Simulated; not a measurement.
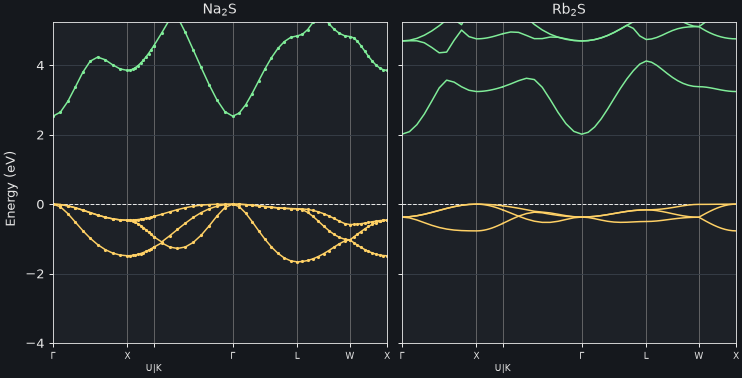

Band structures of two compounds with space group Fm-3m and 3 atoms in the cell that differ in one element, each in its own cell. Zero is the valence-band top, or the Fermi level for a metal. Level of theory: DFT, PBE, plane waves, PAW, no spin polarisation.

> What does putting Rb in place of Na do to the gap?

Gaps along the path: Na₂S 2.53 eV (direct), at 23.0 Å³ per atom; Rb₂S 2.02 eV (indirect), at 39.1 Å³ per atom. Going from Na to the heavier Rb narrows the gap by 0.52 eV.

Timing: of two timed runs behind this (PBE band structure), the shorter took 1.7 s of wall time and the longer 2.4 s, on 2 threads of Intel Xeon Platinum 8259CL (Skylake/Cascade Lake), where recorded. Some shared hosts; development build.
